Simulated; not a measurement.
**Field-gradient calculation of Cs$_{2}$SnI$_{6}$**

Cs$_{2}$SnI$_{6}$ (Fm-3m, 9 atoms in the cell), computed with DFT, PBE, all-electron PAW with datasets made for the crystal, scalar-relativistic, no spin polarisation.

It belongs to a series of runs on one base structure; here: all-electron datasets made for the crystal at the relaxed positions.

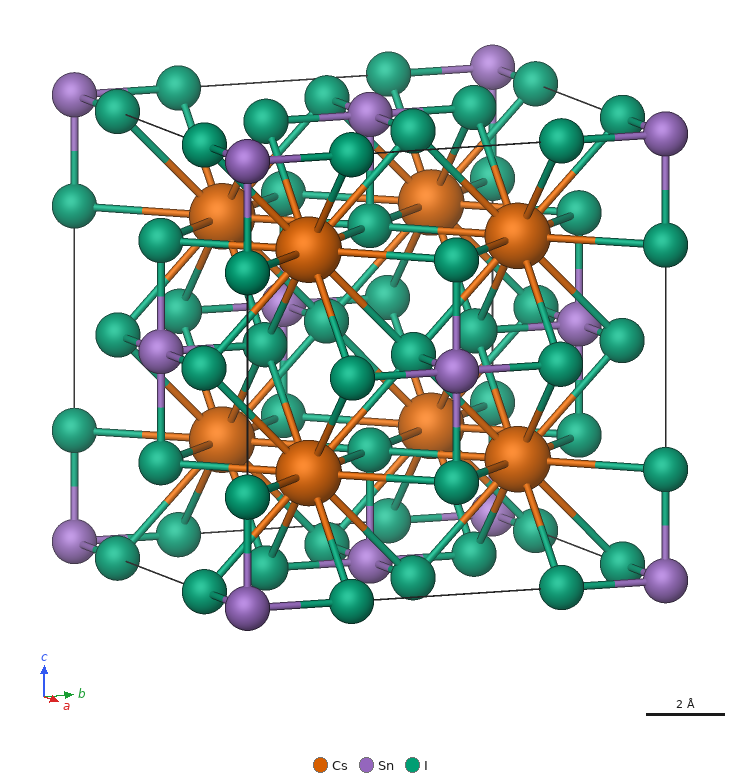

*The structure as given in the input (ball-and-stick view of the cell 4 times as large as that of the calculation, set on its symmetry axes, seen slightly off an axis).*

The input
```yaml
crystal:
  lattice:
    - [0.0, 5.815, 5.815]
    - [5.815, 0.0, 5.815]
    - [5.815, 5.815, 0.0]
  atoms:
    - { symbol: Cs, position: [0.25, 0.25, 0.25] }
    - { symbol: Cs, position: [0.75, 0.75, 0.75] }
    - { symbol: Sn, position: [0.0, 0.0, 0.0] }
    - { symbol: I, position: [0.7512468974, 0.2487531026, 0.2487531026] }
    - { symbol: I, position: [0.2487531026, 0.7512468974, 0.2487531026] }
    - { symbol: I, position: [0.2487531026, 0.7512468974, 0.7512468974] }
    - { symbol: I, position: [0.7512468974, 0.2487531026, 0.7512468974] }
    - { symbol: I, position: [0.2487531026, 0.2487531026, 0.7512468974] }
    - { symbol: I, position: [0.7512468974, 0.7512468974, 0.2487531026] }
kpoints:
  mp_grid: { grid: [5, 5, 5] }
scf:
  occupations: { method: fermi_dirac, width: 0.02 }
hamiltonian:
  xc: pbe
  pseudopotentials: { kind: all_electron, datasets: crystal }
output:
  forces: true
  stress: true
  populations: false
  efg:
    quadrupole_moments_barn: { Cs: -0.00343, Sn: -0.132, I: -0.68822 }
    contact_densities: true
```

Hardware: 4 threads of Intel Xeon (Granite Rapids), 64 GiB of memory available, shared host.

Launch command:
```bash
dft run input.yaml --threads 4 --pin off --max-ram 10240MiB --backend cpu --events-out ev --progress --plain --runs-dir out
```

What the program printed
```
hamiltonian.pseudopotentials.datasets: crystal makes datasets for this crystal and solves the spheres of its atoms anew in each pass: cutoff 240.0 eV, the density's 960.0 eV; recipe 0867a3dee0a0.33, for an error of 0.50 meV an atom under PBE, 4.5 meV for the cell; an energy difference from a run of another recipe may be off by several times the error for the cell, under r2SCAN by more, where some 0.1 meV an atom stays at smaller errors; Sn in spheres of 1.376 Å, 14 of its electrons in bands; I in spheres of 1.376 Å, 7 of its electrons in bands, 10 on its site; Cs in spheres of 1.376 Å, 9 of its electrons in bands; only band paths and densities of states list, in semicore columns, the levels of the semicore shells that are solved separately: 4d of I
Sn, I, Cs: output.efg is read without spin–orbit coupling, which moves field gradients at and beside such atoms by some per cent and up to a factor of two; PAW files take it under magnetization.noncollinear and magnetization.spin_orbit
Engine: dft, x86_64-unknown-linux-gnu
Pseudopotentials: kind: all_electron
Pseudopotential: Cs, paw, valence charge 9, recommended cutoff 240 eV (normal), crystal/all_electron/pbe/scalar/gaussian/Cs, Koelling and Harmon's equation, gaussian nucleus
Pseudopotential: Sn, paw, valence charge 14, recommended cutoff 240 eV (normal), crystal/all_electron/pbe/scalar/gaussian/Sn, Koelling and Harmon's equation, gaussian nucleus
Pseudopotential: I, paw, valence charge 17, recommended cutoff 240 eV (normal), crystal/all_electron/pbe/scalar/gaussian/I, Koelling and Harmon's equation, gaussian nucleus
Functional definition: PBE
  parameter kappa = 0.804
  parameter beta = 0.06672455060314922
  exchange = pbe_x(kappa = kappa, mu = beta*pi^2/3)
  correlation = pbe_c(beta = beta)
Crystal: 9 atoms, lattice volume = 393.259 Å³
Basis set: ecut = 240 eV, 3287 PW (Γ), exchange–correlation on 90×90×90 points (8 copies of the dense FFT grid, shifted against one another)
Bands: 46, of which v1, the nominal top of the filled ones, is band 37 counted from 1 (36 counted from 0)
Symmetry: 48 space group operations
Space group: Fm-3m (ITA 225), of the structure as read, at distance tolerance 7.3e-5 Å
k-points: 10 of 125
Non-local potential: Cs, projectors of the file, l = 0: 2, l = 1: 1, l = 2: 2, l = 3: 2
Non-local potential: Sn, projectors of the file, l = 0: 1, l = 1: 1, l = 2: 2
Non-local potential: I, projectors of the file, l = 0: 1, l = 1: 1
PAW form: soft (Blöchl's): semilocal exchange-correlation on the pseudo side does not see the compensation charge
PAW one-centre angular grid: Cs, 194 points (default); XC on its mesh's 1853 points in the sphere
PAW one-centre angular grid: Sn, 590 points (default); XC on its mesh's 1863 points in the sphere
PAW one-centre angular grid: I, 110 points (default); XC on its mesh's 1859 points in the sphere
Initial density: superposition of atomic densities (neutral atoms: chi_scale 0, normalization atom)
Initial wavefunctions: pseudopotential atomic-orbital guess
Functional: x = pbe(κ = 0.804, μ = 0.2195149727645171), c = pbe(β = 0.06672455060314922)
iter 1 solved again at ethr=2.48e-3 eV; its pass at ethr=1.00e-1 eV (dr2=1.84e0 eV) is discarded
SCF iter   1: F=—  HF=-1753720.599582 eV  |F-HF|=—  |Δ(HF+E_count)|=         —  Δρ=1.52e-2  dr2=1.84e0  ethr=2.48e-3  ⟨swp⟩=10.2  Hψ=2775  notcnv=0
preconditioner: auto → Resta (q_TF=auto, 2.065 Å⁻¹)  ε∞=3.3  [insulator: Δε(μ)=0.485 eV  Ē_g=9.519 eV  σ=0.020 eV  W_gap=1.00  n_scr=58 (ndim 8)  ℏωp=14.5 eV  f_vac=0.000  D(μ)=0.00/eV (n_scr^D=0)  ε∞_Penn≈3.3]
SCF iter   2: F=—  HF=-1753720.123829 eV  |F-HF|=—  |Δ(HF+E_count)|=   4.76e-1  Δρ=7.45e-3  dr2=3.50e-1  ethr=2.48e-3  ⟨swp⟩=4.1  Hψ=1010  notcnv=0
iter 3 solved again at ethr=3.52e-5 eV; its pass at ethr=4.73e-4 eV (dr2=2.60e-2 eV) is discarded
SCF iter   3: F=—  HF=-1753720.060337 eV  |F-HF|=—  |Δ(HF+E_count)|=   6.35e-2  Δρ=2.22e-3  dr2=2.60e-2  ethr=3.52e-5  ⟨swp⟩=5.5  Hψ=2336  notcnv=0  defer=5
SCF iter   4: F=—  HF=-1753720.061046 eV  |F-HF|=—  |Δ(HF+E_count)|=   7.09e-4  Δρ=9.54e-4  dr2=4.97e-3  ethr=3.52e-5  ⟨swp⟩=4.4  Hψ=1001  notcnv=0  defer=1
SCF iter   5: F=—  HF=-1753720.063458 eV  |F-HF|=—  |Δ(HF+E_count)|=   2.41e-3  Δρ=2.47e-4  dr2=4.04e-4  ethr=6.71e-6  ⟨swp⟩=3.8  Hψ=1245  notcnv=0  defer=1
SCF iter   6: F=—  HF=-1753720.063628 eV  |F-HF|=—  |Δ(HF+E_count)|=   1.70e-4  Δρ=9.61e-5  dr2=7.72e-5  ethr=5.46e-7  ⟨swp⟩=3.4  Hψ=1079  notcnv=0  defer=1
SCF iter   7: F=—  HF=-1753720.063661 eV  |F-HF|=—  |Δ(HF+E_count)|=   3.30e-5  Δρ=2.60e-5  dr2=4.60e-6  ethr=1.04e-7  ⟨swp⟩=3.1  Hψ=1005  notcnv=0  defer=1
SCF iter   8: F=—  HF=-1753720.063670 eV  |F-HF|=—  |Δ(HF+E_count)|=   8.94e-6  Δρ=1.08e-5  dr2=1.12e-6  ethr=6.21e-9  ⟨swp⟩=3.8  Hψ=1150  notcnv=0  defer=1
SCF iter   9: F=-1753720.063672 eV  HF=-1753720.063672 eV  |F-HF|=2.00e-8  |Δ(HF+E_count)|=   1.75e-6  Δρ=2.08e-6  dr2=3.91e-8  ethr=1.52e-9  ⟨swp⟩=3.4  Hψ=1054  notcnv=0
SCF 1 converged in 9 iterations: F = -1753720.063670 eV  dr2 = 3.91e-8
  Residual-converged pass: ⟨swp⟩=4.0  Hψ=1347  notcnv=0  max |occ|·‖R‖ = 6.0e-6 eV (tolerance 6.7e-6 eV)  dr2=3.87e-8  dr2_onsite=3.19e-8  max |Δocc| = 1.8e-10
  greatest PAW one-centre occupation: 0.993 electrons in one spin orbital (limit 2), on the Sn atom at site 2 (counted from 0), in its partial waves of l = 2
SCF converged after 9 iterations
Free energy (F): -1753720.063670 eV
Harris-Foulkes:  -1753720.063670 eV  (|F-HF|=2.00e-8)
Internal energy: -1753720.062481 eV  (E = F + TS)
E sigma→0 (E₀):  -1753720.063076 eV
Entropy (-TS):   -0.001189 eV (-0.132 meV/atom)
Past the cutoff: the bands carry plane waves up to 1.75 times it, of which those up to 1.5 times it add -0.000098 eV an atom, each by itself; the spheres take 0.000116 eV an atom off the energy for waves past 1.75 times it
By the cutoff:   a pressure is off by up to 0.005 GPa (1.2 times the spheres' own share and the shells' term, over an atom's volume, and 0.004 GPa: a bound that held against runs at twice the plane waves)
Past the cutoffs: a stress includes 0.0003 GPa for waves and charges beyond them, in addition to the slope of what the spheres take
In the spheres:  the bands' charges fall short by 1.6e-6 e at most (sound up to 1e-3), those of shells solved beside the bands by 1.8e-7 e (sound up to 5e-4)
Fermi energy:    6.531949 eV
--- Per-component energies (eV) ---
  E_band       = -101.182000
  E_kinetic    = 1129.389183
  E_local      = -13924.970557  (includes V_loc(G=0)·N_el)
  E_nonlocal   = 77.438002
  E_hartree    = 6458.148889
  E_xc         = -990.973180
  E_vxc        = -1172.533878  (∫ρ·V_xc dr)
  E_paw        = -1772745.259189  (= ΣΔE_a)
  E_vpaw       = -36837.080727  (= ΣTr[D̂ρ^β])
  E_ewald      = -11434.112819
  E_smearing   = -0.001189  (= −TS)
  E_closure    = 37710.277190  (closes the sum)
  Σ components = -1753720.063670   (vs F -1753720.063670, Δ=0.00e0)
  The terms above E_closure are by the made datasets' own strengths, without shells solved beside the bands.
--- Forces (eV/Å), atoms counted from 1 ---
  atom   1  Cs     0.00000000     0.00000000    -0.00000000
  atom   2  Cs    -0.00000000    -0.00000000    -0.00000000
  atom   3  Sn     0.00000000     0.00000000     0.00000000
  atom   4  I      0.00481812    -0.00000000     0.00000000
  atom   5  I      0.00000000     0.00481812    -0.00000000
  atom   6  I     -0.00481812     0.00000000    -0.00000000
  atom   7  I     -0.00000000    -0.00481812     0.00000000
  atom   8  I     -0.00000000     0.00000000     0.00481812
  atom   9  I     -0.00000000     0.00000000    -0.00481812
  max |Σ_I F_I| component: 1.16e-17 eV/Å
--- Stress (GPa, compression-positive) ---
        1.047873       0.000000       0.000000
       -0.000000       1.047873       0.000000
        0.000000      -0.000000       1.047873
  P = ⅓ Tr σ = 1.0479 GPa (10.479 kbar)
  It holds what live shells' own plane waves past their cutoff add
--- PAW observables at the nuclei: V_zz in 10²¹ V/m², potentials from the cell's mean, atoms counted from 1 ---
  atom   1  Cs V_zz =    -0.000000   η = 0.0000   by run symmetry: forbidden   C_q = +0.0000 MHz
            electrostatic potential = -9373.831074 V   contact ρ = 1900305.135008 e/Å³
  atom   2  Cs V_zz =    -0.000000   η = 0.0000   by run symmetry: forbidden   C_q = +0.0000 MHz
            electrostatic potential = -9373.831074 V   contact ρ = 1900305.135008 e/Å³
  atom   3  Sn V_zz =    -0.000000   η = 0.0000   by run symmetry: forbidden   C_q = +0.0000 MHz
            electrostatic potential = -8167.176769 V   contact ρ = 1236251.797209 e/Å³
  atom   4  I  V_zz =   +57.542698   η = 0.0000   by run symmetry: allowed   C_q = -957.5730 MHz
            electrostatic potential = -8886.947235 V   contact ρ = 1603744.985010 e/Å³
  atom   5  I  V_zz =   +57.542698   η = 0.0000   by run symmetry: allowed   C_q = -957.5730 MHz
            electrostatic potential = -8886.947235 V   contact ρ = 1603744.984994 e/Å³
  atom   6  I  V_zz =   +57.542698   η = 0.0000   by run symmetry: allowed   C_q = -957.5730 MHz
            electrostatic potential = -8886.947235 V   contact ρ = 1603744.985010 e/Å³
  atom   7  I  V_zz =   +57.542698   η = 0.0000   by run symmetry: allowed   C_q = -957.5730 MHz
            electrostatic potential = -8886.947235 V   contact ρ = 1603744.984994 e/Å³
  atom   8  I  V_zz =   +57.542698   η = 0.0000   by run symmetry: allowed   C_q = -957.5730 MHz
            electrostatic potential = -8886.947235 V   contact ρ = 1603744.985008 e/Å³
  atom   9  I  V_zz =   +57.542698   η = 0.0000   by run symmetry: allowed   C_q = -957.5730 MHz
            electrostatic potential = -8886.947235 V   contact ρ = 1603744.985008 e/Å³
```

Results in brief

- outcome: converged
- space group (tolerance 0.01 Å): Fm-3m (225)
- electrons in bands (core shells apart): 74
- free energy: −1753720.0637 eV
- Fermi energy: 6.532 eV
- pressure: 1.05 GPa
- field gradient V_zz (10²¹ V/m²): Cs 0.0000, Cs 0.0000, Sn 0.0000, I 57.54, I 57.54, I 57.54, I 57.54, I 57.54 (the first 8 of 9 sites)
- largest force (length of the vector): 0.005 eV/Å
- wall time: 5.8 s (CPU time 21 s)
- peak memory: 1.5 GiB

Notes

The program warns: the field gradients leave out spin–orbit coupling.
